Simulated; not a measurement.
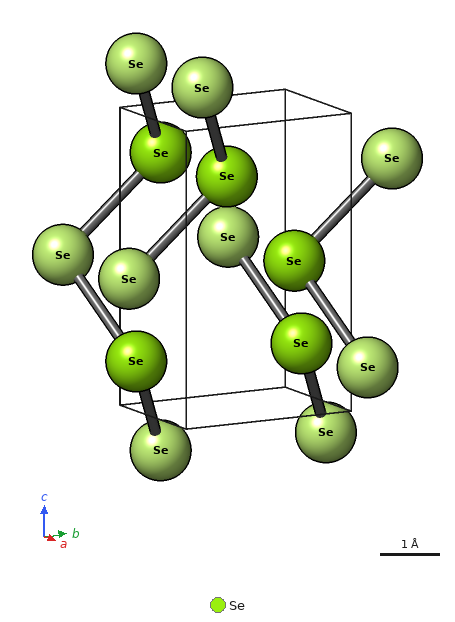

Fig. 1: The input geometry (ball-and-stick view of the cell of the calculation, seen slightly off an axis; neighbours outside the cell are drawn fainter). Near neighbours in the crystal (not all of them lie inside the picture): Se has 2 Se at 2.44 Å.

**Geometry relaxation, with input and output: Se**

The run: geometry relaxation of Se (3 atoms in the cell). Method and program: DFT PBE+D3(BJ), scalar-relativistic, plane waves, PAW, no spin polarisation.

The structure derives from an entry of the Crystallography Open Database.

The input:
```yaml
crystal:
  lattice:
    - [4.0755345254, 0.0, 0.0]
    - [-2.0377672627, 3.529516433, 0.0]
    - [0.0, 0.0, 5.1213118083]
  atoms:
    - { symbol: Se, position: [0.2464234789, 0.0, 0.1666666667] }
    - { symbol: Se, position: [0.0, 0.2464234789, 0.8333333333] }
    - { symbol: Se, position: [0.7535765211, 0.7535765211, 0.5] }
basis:
  ecutwfc: 420
kpoints:
  mp_grid: { grid: [12, 12, 8] }
hamiltonian:
  xc: pbe
  dispersion: d3bj
scf:
  occupations: { method: gaussian, width: 0.02 }
output:
  forces: true
  stress: true
  eigenvalues: true
  write_density: true
  write_potential: true
  elf: true
  volumetric_format: npy
relax:
  adjacent_minimum: "off"
  f_tol: 0.005
  max_steps: 80
  cell: { stress_tol: 0.05 }
```

Machine: 1 thread of an x86-64 CPU, shared host.

Run as:
```bash
dft run input.yaml --threads 1 --pin off --max-ram 2560MiB --backend cpu --events-out ev --progress --plain --runs-dir out
```

Log:
```
Engine: dft, x86_64-unknown-linux-gnu
Pseudopotentials: kind: paw
Pseudopotential: Se, paw, valence charge 16, recommended cutoff 420 eV (normal), Se.paw
Functional definition: PBE
  parameter kappa = 0.804
  parameter beta = 0.06672455060314922
  exchange = pbe_x(kappa = kappa, mu = beta*pi^2/3)
  correlation = pbe_c(beta = beta)
Crystal: 3 atoms, lattice volume = 73.668 Å³
Basis set: ecut = 420 eV, 1421 PW (Γ), exchange–correlation on 60×60×72 points (8 copies of the dense FFT grid, shifted against one another)
Bands: 29, of which v1, the nominal top of the filled ones, is band 24 counted from 1 (23 counted from 0)
Symmetry: 6 space group operations
Space group: P3221 (ITA 154), of the structure as read, at distance tolerance 4.2e-5 Å
k-points: 131 of 1152 (time reversal used)
Non-local potential: Se, projectors of the file, l = 0: 2, l = 1: 2, l = 2: 3, l = 3: 1
PAW form: soft (Blöchl's): semilocal exchange-correlation on the pseudo side does not see the compensation charge
PAW one-centre angular grid: Se, 590 points (default); XC on 64 Gauss nodes
Initial density: superposition of atomic densities (neutral atoms: chi_scale 0, normalization atom), corrected by the library's trained network
Initial wavefunctions: pseudopotential atomic-orbital guess
Functional: x = pbe(κ = 0.804, μ = 0.2195149727645171), c = pbe(β = 0.06672455060314922)
SCF iter   1: F=—  HF=-16408.218264 eV  |F-HF|=—  |Δ(HF+E_count)|=         —  Δρ=1.90e-3  dr2=1.80e-3  ethr=1.77e-3  ⟨swp⟩=6.3  Hψ=16377  notcnv=0
preconditioner: auto → Resta (q_TF=auto, 2.540 Å⁻¹)  ε∞=4.1  [insulator: Δε(μ)=0.526 eV  Ē_g=10.416 eV  σ=0.020 eV  W_gap=1.00  n_scr=22 (ndim 8)  ℏωp=18.4 eV  f_vac=0.045  D(μ)=0.00/eV (n_scr^D=0)  ε∞_Penn≈4.1]
SCF iter   2: F=—  HF=-16408.218521 eV  |F-HF|=—  |Δ(HF+E_count)|=   2.57e-4  Δρ=1.09e-3  dr2=6.39e-4  ethr=3.75e-6  ⟨swp⟩=2.7  Hψ=7257  notcnv=0  defer=131
SCF iter   3: F=—  HF=-16408.218876 eV  |F-HF|=—  |Δ(HF+E_count)|=   3.55e-4  Δρ=1.61e-4  dr2=1.69e-5  ethr=1.33e-6  ⟨swp⟩=2.0  Hψ=5371  notcnv=0  defer=131
SCF iter   4: F=—  HF=-16408.218846 eV  |F-HF|=—  |Δ(HF+E_count)|=   3.01e-5  Δρ=8.28e-5  dr2=3.19e-6  ethr=3.52e-8  ⟨swp⟩=2.0  Hψ=6812  notcnv=0  defer=131
SCF iter   5: F=—  HF=-16408.218850 eV  |F-HF|=—  |Δ(HF+E_count)|=   4.43e-6  Δρ=2.10e-5  dr2=5.04e-7  ethr=6.65e-9  ⟨swp⟩=2.0  Hψ=4847  notcnv=0  defer=131
SCF iter   6: F=-16408.218851 eV  HF=-16408.218851 eV  |F-HF|=4.93e-9  |Δ(HF+E_count)|=   2.97e-7  Δρ=7.12e-6  dr2=5.08e-8  ethr=2.08e-10  ⟨swp⟩=11.1  Hψ=27195  notcnv=0
SCF 1 converged in 6 iterations: F = -16408.218851 eV  dr2 = 5.08e-8
  Residual-converged pass: ⟨swp⟩=1.0  Hψ=4325  notcnv=0  max |occ|·‖R‖ = 7.0e-9 eV (tolerance 1.0e-8 eV)  dr2=5.08e-8  dr2_onsite=1.36e-8  max |Δocc| = 3.2e-88
  greatest PAW one-centre occupation: 1.000 electrons in one spin orbital (limit 2), on the Se atom at site 2 (counted from 0), in its partial waves of l = 2
relax step   1: F+E_penalty+E_count = -16408.21885055 eV  Δ(F+E_penalty+E_count) = +0.000e0 eV  max|allowed force component| = 2.251e-2 eV/Å  Δτ_max = 0.0000 Å  P = +0.082 GPa  Ω = 73.668 Å³  (6 SCF iters, dr2 threshold 1.00e-7 eV, accepted)
Crystal: 3 atoms, lattice volume = 73.627 Å³
Initial density: handed on by an earlier stage of this run
Initial wavefunctions: those handed on with the density
iter 1 solved again at ethr=1.57e-8 eV; its pass at ethr=3.10e-3 eV (dr2=7.52e-6 eV) is discarded
SCF iter   1: F=—  HF=-16408.218985 eV  |F-HF|=—  |Δ(HF+E_count)|=         —  Δρ=1.14e-4  dr2=6.59e-6  ethr=1.57e-8  ⟨swp⟩=2.5  Hψ=18219  notcnv=0
preconditioner: auto → Resta (q_TF=auto, 2.541 Å⁻¹)  ε∞=4.1  [insulator: Δε(μ)=0.525 eV  Ē_g=10.404 eV  σ=0.020 eV  W_gap=1.00  n_scr=22 (ndim 8)  ℏωp=18.4 eV  f_vac=0.042  D(μ)=0.00/eV (n_scr^D=0)  ε∞_Penn≈4.1]
SCF iter   2: F=—  HF=-16408.218957 eV  |F-HF|=—  |Δ(HF+E_count)|=   2.83e-5  Δρ=6.11e-5  dr2=2.00e-6  ethr=1.37e-8  ⟨swp⟩=2.0  Hψ=6943  notcnv=0
SCF iter   3: F=—  HF=-16408.218957 eV  |F-HF|=—  |Δ(HF+E_count)|=   1.86e-7  Δρ=1.07e-5  dr2=9.89e-8  ethr=4.16e-9  ⟨swp⟩=2.0  Hψ=4944  notcnv=0
SCF iter   4: F=-16408.218957 eV  HF=-16408.218957 eV  |F-HF|=6.54e-9  |Δ(HF+E_count)|=   3.13e-8  Δρ=4.08e-6  dr2=8.55e-9  ethr=1.33e-10  ⟨swp⟩=7.2  Hψ=24142  notcnv=0
SCF 2 converged in 4 iterations: F = -16408.218957 eV  dr2 = 8.55e-9
  Residual-converged pass: ⟨swp⟩=1.0  Hψ=4323  notcnv=0  max |occ|·‖R‖ = 7.0e-9 eV (tolerance 1.0e-8 eV)  dr2=8.55e-9  dr2_onsite=1.13e-9  max |Δocc| = 3.1e-86
relax step   2: F+E_penalty+E_count = -16408.21895654 eV  Δ(F+E_penalty+E_count) = -1.060e-4 eV  max|allowed force component| = 7.067e-3 eV/Å  Δτ_max = 0.0017 Å  P = +0.006 GPa  Ω = 73.627 Å³  energy of the carried Pulay correction = +2.537e-6 eV  (4 SCF iters, dr2 threshold 6.40e-8 eV, accepted)
Crystal: 3 atoms, lattice volume = 73.435 Å³
iter 1 solved again at ethr=1.96e-8 eV; its pass at ethr=3.10e-3 eV (dr2=9.43e-6 eV) is discarded
SCF iter   1: F=—  HF=-16408.219034 eV  |F-HF|=—  |Δ(HF+E_count)|=         —  Δρ=1.47e-4  dr2=9.12e-6  ethr=1.96e-8  ⟨swp⟩=3.4  Hψ=20716  notcnv=0
preconditioner: auto → Resta (q_TF=auto, 2.542 Å⁻¹)  ε∞=4.1  [insulator: Δε(μ)=0.517 eV  Ē_g=10.404 eV  σ=0.020 eV  W_gap=1.00  n_scr=22 (ndim 8)  ℏωp=18.4 eV  f_vac=0.041  D(μ)=0.00/eV (n_scr^D=0)  ε∞_Penn≈4.1]
SCF iter   2: F=—  HF=-16408.219004 eV  |F-HF|=—  |Δ(HF+E_count)|=   2.94e-5  Δρ=8.09e-5  dr2=2.90e-6  ethr=1.90e-8  ⟨swp⟩=1.0  Hψ=3799  notcnv=0
SCF iter   3: F=—  HF=-16408.219005 eV  |F-HF|=—  |Δ(HF+E_count)|=   6.11e-7  Δρ=8.62e-6  dr2=4.45e-8  ethr=6.04e-9  ⟨swp⟩=2.0  Hψ=4978  notcnv=0
SCF iter   4: F=—  HF=-16408.219005 eV  |F-HF|=—  |Δ(HF+E_count)|=   7.77e-9  Δρ=4.64e-6  dr2=1.10e-8  ethr=6.50e-12  ⟨swp⟩=8.1  Hψ=25942  notcnv=0
SCF iter   5: F=-16408.219005 eV  HF=-16408.219005 eV  |F-HF|=3.53e-10  |Δ(HF+E_count)|=   7.20e-9  Δρ=6.80e-7  dr2=3.75e-10  ethr=6.50e-12  ⟨swp⟩=6.7  Hψ=20703  notcnv=0
SCF 3 converged in 5 iterations: F = -16408.219005 eV  dr2 = 3.75e-10
  greatest PAW one-centre occupation: 1.000 electrons in one spin orbital (limit 2), on the Se atom at site 1 (counted from 0), in its partial waves of l = 2
relax step   3: F+E_penalty+E_count = -16408.21900510 eV  Δ(F+E_penalty+E_count) = -4.856e-5 eV  max|allowed force component| = 1.098e-3 eV/Å  Δτ_max = 0.0024 Å  P = +0.015 GPa  Ω = 73.435 Å³  energy of the carried Pulay correction = +1.428e-5 eV  (5 SCF iters, dr2 threshold 3.12e-9 eV, accepted)
Initial wavefunctions: pseudopotential atomic-orbital guess (no wavefunctions were taken with the density)
iter 1 solved again at ethr=1.78e-7 eV; its pass at ethr=3.10e-3 eV (dr2=8.56e-5 eV) is discarded
SCF iter   1: F=—  HF=-16408.219019 eV  |F-HF|=—  |Δ(HF+E_count)|=         —  Δρ=2.66e-6  dr2=1.27e-9  ethr=1.78e-7  ⟨swp⟩=2.9  Hψ=24509  notcnv=0
eigensolver tolerance schedule: the retry pair's looser diagonalisation over-reported the residual by 67314.17 of it (diagonalisation noise at an unbounded share of the residual, at the tolerance the schedule requests for it); recorded, not acted on — ethr = c·dr2/N_el stays at c = 1.0e-1
SCF iter   2: F=—  HF=-16408.218991 eV  |F-HF|=—  |Δ(HF+E_count)|=   2.78e-5  Δρ=1.48e-6  dr2=4.64e-10  ethr=2.65e-12  ⟨swp⟩=3.1  Hψ=9475  notcnv=0
SCF iter   3: F=—  HF=-16408.218991 eV  |F-HF|=—  |Δ(HF+E_count)|=  8.00e-10  Δρ=3.46e-7  dr2=5.15e-11  ethr=1.00e-12  ⟨swp⟩=2.1  Hψ=5188  notcnv=0
SCF iter   4: F=-16408.218991 eV  HF=-16408.218991 eV  |F-HF|=7.28e-12  |Δ(HF+E_count)|=  5.09e-11  Δρ=8.00e-8  dr2=5.54e-12  ethr=1.00e-12  ⟨swp⟩=5.1  Hψ=16986  notcnv=0
SCF 4 converged in 4 iterations: F = -16408.218991 eV  dr2 = 5.54e-12
relax step   4: F+E_penalty+E_count = -16408.21899105 eV  Δ(F+E_penalty+E_count) = +1.405e-5 eV  max|allowed force component| = 1.092e-3 eV/Å  Δτ_max = 0.0000 Å  P = +0.016 GPa  Ω = 73.435 Å³  stress off target by 3.29e-2 GPa  SCF on the basis re-selected at this cell (its energy is not comparable with the rows above)  (4 SCF iters)
```

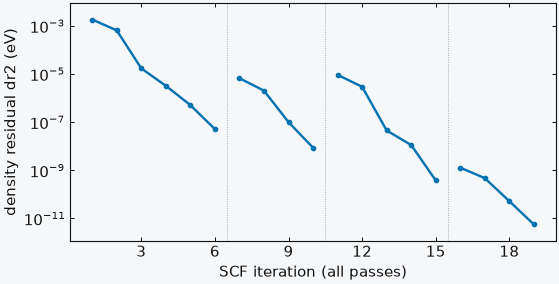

Fig. 2: Convergence of the self-consistent field: density residual dr2 against the SCF iteration. The dotted lines part the SCF passes of the relaxation: geometry steps, rejected trials and re-solves on a re-selected basis. The passes take 6, 4, 5 and 4 iterations.

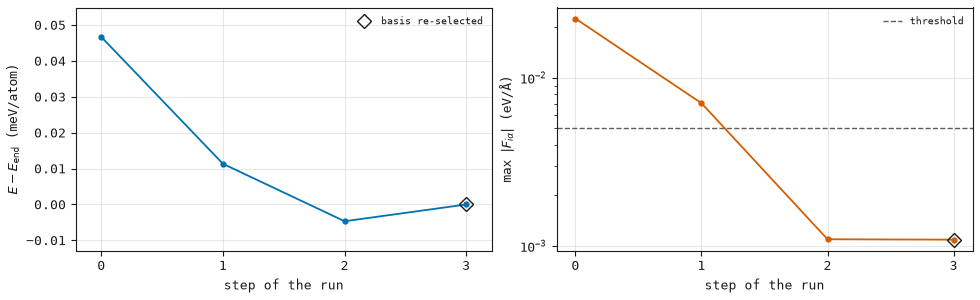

Fig. 3: Progress of the relaxation, step by step (the first geometry is step 0 here and step 1 in the log). The largest moves relative to the cell, 0.004 Å, are those of Se1, Se2 and Se3. The energy falls by 0.1 meV per atom in 2 geometry steps. Largest force component: 0.023 eV/Å at the start, 0.0011 eV/Å at the end. The pressure goes from 0.08 to 0.02 GPa. A last SCF at the same geometry on a re-selected plane-wave basis shifts the energy by +0.0 meV per atom. (Atoms are counted from 1 in the order of the input.)

```
basis re-selected at this cell: Δ(F+E_penalty+E_count) = +1.405e-5 eV, ΔP = +0.000 GPa vs the last step (what re-selecting the basis moved, of the pressure what is left beyond the Pulay correction that the steps carried, after the strain that the cell walked since its last selection, with what the two solves' SCF thresholds leave and, on support functions, any second-order correction that the steps lacked; it is no measure of the basis error at this ecutwfc). This SCF's stress stands 3.29e-2 GPa from its target on what of the cell is left free (relax.cell.stress_tol is 5.00e-2 GPa) and its largest allowed force component is 1.09e-3 eV/Å (relax.f_tol is 5.00e-3 eV/Å): within both
SCF converged after 4 iterations
Free energy (F): -16408.218991 eV
Harris-Foulkes:  -16408.218991 eV  (|F-HF|=7.28e-12)
Internal energy: -16408.218991 eV  (E = F + TS)
E sigma→0 (E₀):  -16408.218991 eV
Fermi energy:    8.648162 eV
--- Per-component energies (eV) ---
  E_band       = -1161.022505
  E_kinetic    = 351.597123
  E_local      = -7191.644934  (includes V_loc(G=0)·N_el)
  E_nonlocal   = -1782.897359
  E_hartree    = 3551.120729
  E_xc         = -311.204017
  E_vxc        = -292.574285  (∫ρ·V_xc dr)
  E_paw        = -5736.078186  (= ΣΔE_a)
  E_vpaw       = 652.257300  (= ΣTr[D̂ρ^β])
  E_aug_tail   = -0.001799  (compensation charges beyond the density's cutoff)
  E_ewald      = -5288.040875
  E_disp       = -1.069672  (pairwise vdW)
  E_smearing   = -0.000000  (= −TS)
  E_closure    = -0.000000  (closes the sum)
  Σ components = -16408.218991   (vs F -16408.218991, Δ=0.00e0)
--- Forces (eV/Å), atoms counted from 1 ---
  atom   1  Se    -0.00109198     0.00000000     0.00000000
  atom   2  Se     0.00054599    -0.00094568     0.00000000
  atom   3  Se     0.00054599     0.00094568    -0.00000000
  max |Σ_I F_I| component: 1.39e-17 eV/Å
--- Stress (GPa, compression-positive) ---
        0.006811       0.000000       0.000000
        0.000000       0.006811      -0.000000
        0.000000      -0.000000       0.032932
  P = ⅓ Tr σ = 0.0155 GPa (0.155 kbar)
--- Band table (eV; the first three rows and the last of 131) ---
  k-point 0: bands = ["-40.0065", "-40.0065", "-39.9788", "-39.9746", "-39.9746", "-39.9369", "-39.8150", "-39.8109", "-39.8109", "-39.7713", "-39.7713", "-39.7698", "-39.7393", "-39.7221", "-39.7221", "-7.5756", "-3.5345", "-3.5345", "4.7425", "4.9372", "4.9372", "6.5169", "6.5169", "7.8529", "9.8530", "9.8530", "10.4379", "14.8100", "14.8100"]
  k-point 1: bands = ["-40.0122", "-40.0000", "-39.9791", "-39.9771", "-39.9713", "-39.9383", "-39.8149", "-39.8119", "-39.8100", "-39.7717", "-39.7709", "-39.7698", "-39.7387", "-39.7240", "-39.7207", "-7.5050", "-4.3764", "-2.6886", "4.5933", "4.7886", "5.2054", "6.4881", "6.6312", "7.7948", "9.7404", "9.7493", "10.2672", "14.8406", "15.1056"]
  k-point 2: bands = ["-40.0168", "-39.9938", "-39.9801", "-39.9788", "-39.9669", "-39.9421", "-39.8147", "-39.8127", "-39.8092", "-39.7721", "-39.7705", "-39.7698", "-39.7371", "-39.7263", "-39.7197", "-7.2942", "-5.1657", "-1.9159", "4.2107", "4.9178", "5.3695", "6.5643", "6.7953", "7.6221", "9.5023", "9.5453", "9.8980", "14.5746", "15.5957"]
  k-point 130: bands = ["-40.0203", "-39.9841", "-39.9841", "-39.9796", "-39.9546", "-39.9546", "-39.8143", "-39.8143", "-39.8080", "-39.7735", "-39.7694", "-39.7694", "-39.7343", "-39.7343", "-39.7149", "-5.6591", "-5.6591", "-2.8807", "2.4830", "2.9329", "2.9329", "7.2406", "8.3715", "8.3715", "8.9061", "10.6133", "10.6133", "15.5688", "16.9378"]
--- Relaxed structure (3 steps of the walk, 3 accepted, 1 SCFs on fresh bases) ---
  F+E_penalty+E_count = -16408.21899105 eV   max|allowed force component| = 1.092e-3 eV/Å   (the final SCF, on the basis selected at the relaxed cell)
  cell:  # Å, volume = 73.4353 Å³
    - [4.066387771441107, 0.0, 0.0]
    - [-2.0331938857205536, 3.5215951117063886, 1.405337988432516e-32]
    - [0.0, 2.0391388371289436e-32, 5.128102203015047]
  atoms:
    - { symbol: Se, position: [0.24744410961443267, 0.0, 0.16666666666666669] }
    - { symbol: Se, position: [-2.4126600451957303e-33, 0.24744410961443267, 0.8333333333333333] }
    - { symbol: Se, position: [0.7525558903855674, 0.7525558903855674, 0.5] }
```

Trajectory as extended XYZ (Å, eV, eV/Å), 4 frames, from step=1 to step=4:
```
3
Lattice="4.0755 0.0000 0.0000 -2.0378 3.5295 0.0000 0.0000 0.0000 5.1213" Properties=species:S:1:pos:R:3:forces:R:3 step=1 energy=-16408.21885 pressure_GPa=0.08
Se    1.0043    0.0000    0.8536    0.0225   0.0000   0.0000
Se   -0.5022    0.8698    4.2678   -0.0113   0.0195   0.0000
Se    1.5356    2.6598    2.5607   -0.0113  -0.0195   0.0000
3
Lattice="4.0729 0.0000 0.0000 -2.0364 3.5272 0.0000 0.0000 0.0000 5.1252" Properties=species:S:1:pos:R:3:forces:R:3 step=2 energy=-16408.21896 pressure_GPa=0.01
Se    1.0054    0.0000    0.8542    0.0071   0.0000   0.0000
Se   -0.5027    0.8707    4.2710   -0.0035   0.0061   0.0000
Se    1.5337    2.6565    2.5626   -0.0035  -0.0061   0.0000
3
Lattice="4.0664 0.0000 0.0000 -2.0332 3.5216 0.0000 0.0000 0.0000 5.1281" Properties=species:S:1:pos:R:3:forces:R:3 step=3 energy=-16408.21900 pressure_GPa=0.02
Se    1.0062    0.0000    0.8547   -0.0011   0.0000   0.0000
Se   -0.5031    0.8714    4.2734    0.0005  -0.0010   0.0000
Se    1.5301    2.6502    2.5641    0.0005   0.0010   0.0000
3
Lattice="4.0664 0.0000 0.0000 -2.0332 3.5216 0.0000 0.0000 0.0000 5.1281" Properties=species:S:1:pos:R:3:forces:R:3 step=4 energy=-16408.21899 pressure_GPa=0.02
Se    1.0062    0.0000    0.8547   -0.0011   0.0000   0.0000
Se   -0.5031    0.8714    4.2734    0.0005  -0.0009   0.0000
Se    1.5301    2.6502    2.5641    0.0005   0.0009   0.0000
```

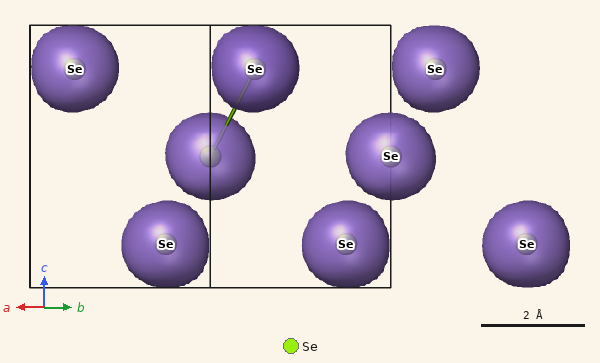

Fig. 4: Isosurface of the valence pseudo-density at 0.8 e/Å³ (purple), seen along [110]. Sticks mark near contacts. The outline is the cell set on symmetry axes. At this value the density breaks into separate islands; it holds about 75 % of the electrons treated as valence. It is pinched off along the Se–Se (2.44 Å) contacts. On the grid the lowest density along these lines, outside the cores, is 0.58 e/Å³ (Se–Se, 2.44 Å). The plotted fields are those of the smooth pseudo-waves, so they aren't physical inside the PAW spheres.

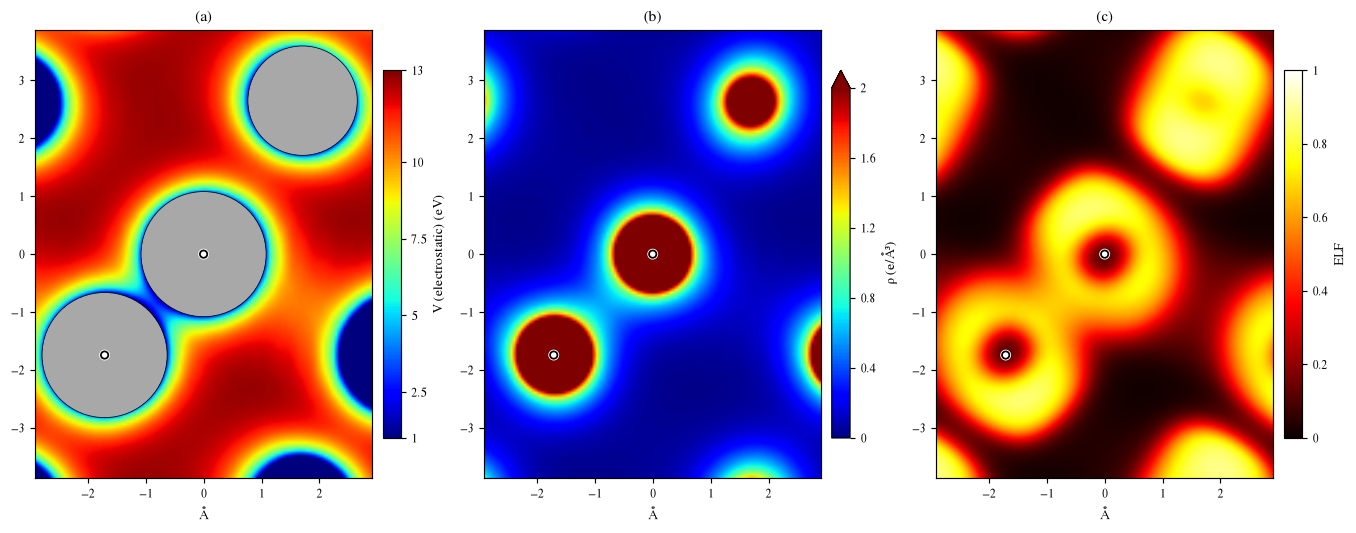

Fig. 5: (a) electrostatic potential energy of an electron; (b) valence electron density; (c) electron localisation function on the (110) plane of the conventional cell. Circles mark the nuclei in the plane (Se). Grey discs, where drawn, cover atomic cores. The plane passes through Se nuclei. Se–Se (2.44 Å): ρ at the midpoint is about 0.58 e/Å³; the ELF peaks at about 0.70 between the atoms. Away from the nuclei the density in this plane falls to 0.02 e/Å³ at its lowest. Outside the cores the potential energy rises away from the atoms and is highest about 2.4 Å from the nearest atoms; outside the discs it spans about 12 eV, and its zero is arbitrary.

Key numbers:

| quantity | value |
| --- | --- |
| outcome | converged |
| space group (tolerance 0.01 Å) | P3₂21 (154) |
| electrons treated | 48 |
| free energy | −16408.2190 eV |
| Fermi energy | 8.648 eV |
| gap on the k-point mesh | 0.52 eV |
| pressure | 0.02 GPa |
| final volume | 73.44 Å³ |
| largest force (length of the vector) at the end | 0.001 eV/Å |
| final cell | a = 4.066 Å, b = 4.066 Å, c = 5.128 Å, α = 90.00°, β = 90.00°, γ = 120.00° |
| wall time | 92 s |
| peak memory | 0.55 GiB |
